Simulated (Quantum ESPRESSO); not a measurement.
**Run report: SiC, fields calculation (part 3 of 3)**

Continued. System: SiC (P1, 12 atoms in the cell). Method: Kohn-Sham DFT of a periodic cell, vdW-DF3-opt2, PseudoDojo 0.5 SR PBE standard, no spin polarisation (Quantum ESPRESSO 7.5); cutoff 1115.67 eV, 7×7×1 k-mesh, Gaussian smearing of 0.136 eV. The structure derives from an entry of the Crystallography Open Database.

Geometry of the input (Å; fractional positions):
```
3.0950  0.0000  0.0000
-1.5475  2.6803  0.0000
0.0000  0.0000  15.1700
Si 0.6613  0.3341  0.4582
Si 0.3356  0.6676  0.9591
Si 0.6702  0.3353  0.7922
Si 0.3374  0.6676  0.2928
Si 0.0010  0.0077  0.6248
Si -0.0005  -0.0007  0.1259
C  0.6598  0.3307  0.3321
C  0.3319  0.6612  0.8330
C  0.6728  0.3361  0.6668
C  0.3299  0.6626  0.1674
C  0.0036  -0.0028  0.4999
C  0.0041  0.0009  -0.0004
```

File pp_potential.out, continued:
```
     %%%%%%%%%%%%%%%%%%%%%%%%%%%%%%%%%%%%%%%%%%%%%%%%%%%%%%%%%%%%%%%%%%%%%%%%
     %                                                                      %
     % You are using vdW-DF, which was implemented by the Thonhauser group. %
     % Please cite the following two papers that made this development      %
     % possible and the two reviews that describe the various versions:     %
     %                                                                      %
     %   T. Thonhauser et al., PRL 115, 136402 (2015).                      %
     %   T. Thonhauser et al., PRB 76, 125112 (2007).                       %
     %   K. Berland et al., Rep. Prog. Phys. 78, 066501 (2015).             %
     %   D.C. Langreth et al., J. Phys.: Condens. Matter 21, 084203 (2009). %
     %                                                                      %
     % If you are calculating stress with vdW-DF, please also cite:         %
     %                                                                      %
     %   R. Sabatini et al., J. Phys.: Condens. Matter 24, 424209 (2012).   %
     %                                                                      %
     %%%%%%%%%%%%%%%%%%%%%%%%%%%%%%%%%%%%%%%%%%%%%%%%%%%%%%%%%%%%%%%%%%%%%%%%

     %%%%%%%%%%%%%%%%%%%%%%%%%%%%%%%%%%%%%%%%%%%%%%%%%%%%%%%%%%%%%%%%%%%%%%%%
     %                                                                      %
     %  vdW-DF NEWS:                                                        %
     %                                                                      %
     %  * vdW-DF3 is now available. DOI: 10.1021/acs.jctc.0c00471           %
     %    use with input_dft = 'vdW-DF3-opt1' or 'vdW-DF3-opt2'             %
     %                                                                      %
     %  * Unscreened and range-separated hybrid vdW-DF-cx functionals       %
     %    DOI: 10.1063/1.4986522 and 10.1088/1361-648X/ac2ad2               %
     %    use with input_dft = 'vdW-DF-cx0'    and 'vdW-DF-ahcx'            %
     %  * Unscreened and range-separated hybrid vdW-DF2-b86r functionals    %
     %    DOI: 10.1063/1.4986522 and DOI: 10.1103/PhysRevX.12.041003        %
     %    use with input_dft = 'vdW-DF2-br0' and 'vdW-DF2-ahbr'             %
     %                                                                      %
     %%%%%%%%%%%%%%%%%%%%%%%%%%%%%%%%%%%%%%%%%%%%%%%%%%%%%%%%%%%%%%%%%%%%%%%%

     Calling punch_plot, plot_num =  11
     Writing data to file  potential.dat
     Reading data from file  potential.dat

     Writing data to be plotted to file potential.cube
     Plot Type: 3D                     Output format: Gaussian cube

=------------------------------------------------------------------------------=
   JOB DONE.
=------------------------------------------------------------------------------=
```

File pp_elf.out:
```
This program is part of the open-source Quantum ESPRESSO suite
     for quantum simulation of materials; please cite
         "P. Giannozzi et al., J. Phys.:Condens. Matter 21 395502 (2009);
         "P. Giannozzi et al., J. Phys.:Condens. Matter 29 465901 (2017);
         "P. Giannozzi et al., J. Chem. Phys. 152 154105 (2020);
          URL
     in publications or presentations arising from this work. More details at

     ./tmp/pwscf.save/

     IMPORTANT: XC functional enforced from input :
     Exchange-correlation= VDW-DF3-OPT2
                           (   1   4  46   0   4   0   0)
     Any further DFT definition will be discarded
     Please, verify this is what you really want

     G-vector sticks info
     --------------------
     sticks:   dense  smooth     PW     G-vecs:    dense   smooth      PW
     Sum         769     769    223                85197    85197   12971

     Using Slab Decomposition

     %%%%%%%%%%%%%%%%%%%%%%%%%%%%%%%%%%%%%%%%%%%%%%%%%%%%%%%%%%%%%%%%%%%%%%%%
     %                                                                      %
     % You are using vdW-DF, which was implemented by the Thonhauser group. %
     % Please cite the following two papers that made this development      %
     % possible and the two reviews that describe the various versions:     %
     %                                                                      %
     %   T. Thonhauser et al., PRL 115, 136402 (2015).                      %
     %   T. Thonhauser et al., PRB 76, 125112 (2007).                       %
     %   K. Berland et al., Rep. Prog. Phys. 78, 066501 (2015).             %
     %   D.C. Langreth et al., J. Phys.: Condens. Matter 21, 084203 (2009). %
     %                                                                      %
     % If you are calculating stress with vdW-DF, please also cite:         %
     %                                                                      %
     %   R. Sabatini et al., J. Phys.: Condens. Matter 24, 424209 (2012).   %
     %                                                                      %
     %%%%%%%%%%%%%%%%%%%%%%%%%%%%%%%%%%%%%%%%%%%%%%%%%%%%%%%%%%%%%%%%%%%%%%%%

     %%%%%%%%%%%%%%%%%%%%%%%%%%%%%%%%%%%%%%%%%%%%%%%%%%%%%%%%%%%%%%%%%%%%%%%%
     %                                                                      %
     %  vdW-DF NEWS:                                                        %
     %                                                                      %
     %  * vdW-DF3 is now available. DOI: 10.1021/acs.jctc.0c00471           %
     %    use with input_dft = 'vdW-DF3-opt1' or 'vdW-DF3-opt2'             %
     %                                                                      %
     %  * Unscreened and range-separated hybrid vdW-DF-cx functionals       %
     %    DOI: 10.1063/1.4986522 and 10.1088/1361-648X/ac2ad2               %
     %    use with input_dft = 'vdW-DF-cx0'    and 'vdW-DF-ahcx'            %
     %  * Unscreened and range-separated hybrid vdW-DF2-b86r functionals    %
     %    DOI: 10.1063/1.4986522 and DOI: 10.1103/PhysRevX.12.041003        %
     %    use with input_dft = 'vdW-DF2-br0' and 'vdW-DF2-ahbr'             %
     %                                                                      %
     %%%%%%%%%%%%%%%%%%%%%%%%%%%%%%%%%%%%%%%%%%%%%%%%%%%%%%%%%%%%%%%%%%%%%%%%

     Calling punch_plot, plot_num =   8
     Message from routine do_elf_kin:
     elf/kin + US not fully implemented
     Writing data to file  elf.dat
     Reading data from file  elf.dat

     Writing data to be plotted to file elf.cube
     Plot Type: 3D                     Output format: Gaussian cube

=------------------------------------------------------------------------------=
   JOB DONE.
=------------------------------------------------------------------------------=
```

File pp_potential_ks.out:
```
This program is part of the open-source Quantum ESPRESSO suite
     for quantum simulation of materials; please cite
         "P. Giannozzi et al., J. Phys.:Condens. Matter 21 395502 (2009);
         "P. Giannozzi et al., J. Phys.:Condens. Matter 29 465901 (2017);
         "P. Giannozzi et al., J. Chem. Phys. 152 154105 (2020);
          URL
     in publications or presentations arising from this work. More details at

     ./tmp/pwscf.save/

     IMPORTANT: XC functional enforced from input :
     Exchange-correlation= VDW-DF3-OPT2
                           (   1   4  46   0   4   0   0)
     Any further DFT definition will be discarded
     Please, verify this is what you really want

     G-vector sticks info
     --------------------
     sticks:   dense  smooth     PW     G-vecs:    dense   smooth      PW
     Sum         769     769    223                85197    85197   12971

     Using Slab Decomposition

     %%%%%%%%%%%%%%%%%%%%%%%%%%%%%%%%%%%%%%%%%%%%%%%%%%%%%%%%%%%%%%%%%%%%%%%%
     %                                                                      %
     % You are using vdW-DF, which was implemented by the Thonhauser group. %
     % Please cite the following two papers that made this development      %
     % possible and the two reviews that describe the various versions:     %
     %                                                                      %
     %   T. Thonhauser et al., PRL 115, 136402 (2015).                      %
     %   T. Thonhauser et al., PRB 76, 125112 (2007).                       %
     %   K. Berland et al., Rep. Prog. Phys. 78, 066501 (2015).             %
     %   D.C. Langreth et al., J. Phys.: Condens. Matter 21, 084203 (2009). %
     %                                                                      %
     % If you are calculating stress with vdW-DF, please also cite:         %
     %                                                                      %
     %   R. Sabatini et al., J. Phys.: Condens. Matter 24, 424209 (2012).   %
     %                                                                      %
     %%%%%%%%%%%%%%%%%%%%%%%%%%%%%%%%%%%%%%%%%%%%%%%%%%%%%%%%%%%%%%%%%%%%%%%%

     %%%%%%%%%%%%%%%%%%%%%%%%%%%%%%%%%%%%%%%%%%%%%%%%%%%%%%%%%%%%%%%%%%%%%%%%
     %                                                                      %
     %  vdW-DF NEWS:                                                        %
     %                                                                      %
     %  * vdW-DF3 is now available. DOI: 10.1021/acs.jctc.0c00471           %
     %    use with input_dft = 'vdW-DF3-opt1' or 'vdW-DF3-opt2'             %
     %                                                                      %
     %  * Unscreened and range-separated hybrid vdW-DF-cx functionals       %
     %    DOI: 10.1063/1.4986522 and 10.1088/1361-648X/ac2ad2               %
     %    use with input_dft = 'vdW-DF-cx0'    and 'vdW-DF-ahcx'            %
     %  * Unscreened and range-separated hybrid vdW-DF2-b86r functionals    %
     %    DOI: 10.1063/1.4986522 and DOI: 10.1103/PhysRevX.12.041003        %
     %    use with input_dft = 'vdW-DF2-br0' and 'vdW-DF2-ahbr'             %
     %                                                                      %
     %%%%%%%%%%%%%%%%%%%%%%%%%%%%%%%%%%%%%%%%%%%%%%%%%%%%%%%%%%%%%%%%%%%%%%%%

     Calling punch_plot, plot_num =   1
     Writing data to file  potential_ks.dat
     Reading data from file  potential_ks.dat

     Writing data to be plotted to file potential_ks.cube
     Plot Type: 3D                     Output format: Gaussian cube

=------------------------------------------------------------------------------=
   JOB DONE.
=------------------------------------------------------------------------------=
```

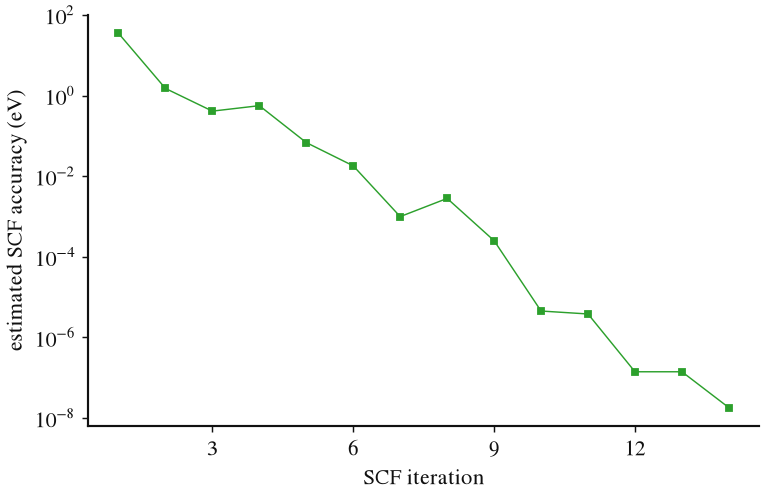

Fig. 1: Convergence of the self-consistent field: estimated SCF accuracy against the iteration. The field takes 14 iterations in all.

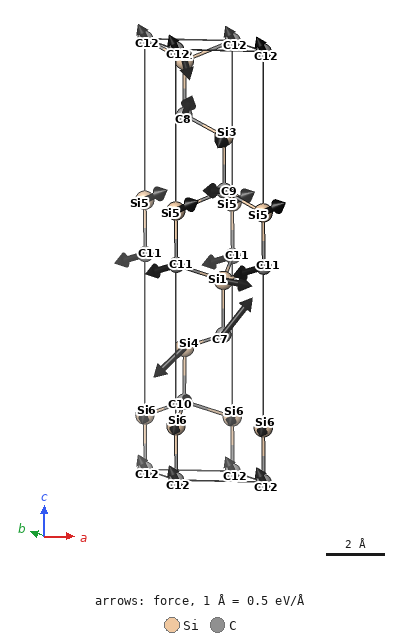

Fig. 2: Forces on the atoms as black arrows (ball-and-stick view of the cell of the calculation, seen slightly off an axis; atoms are numbered from 1 in the order of the input). The largest act on C7 (0.83 eV/Å); Si4 (0.76 eV/Å); C11 (0.65 eV/Å); Si5 (0.59 eV/Å), among others. The geometry is not a stationary point of this energy.

Run time: the Quantum ESPRESSO run behind this (12 atoms in its input) took 9.8 min of wall time on one thread of AMD EPYC 7B13 (Zen 3). The host was shared with other jobs.
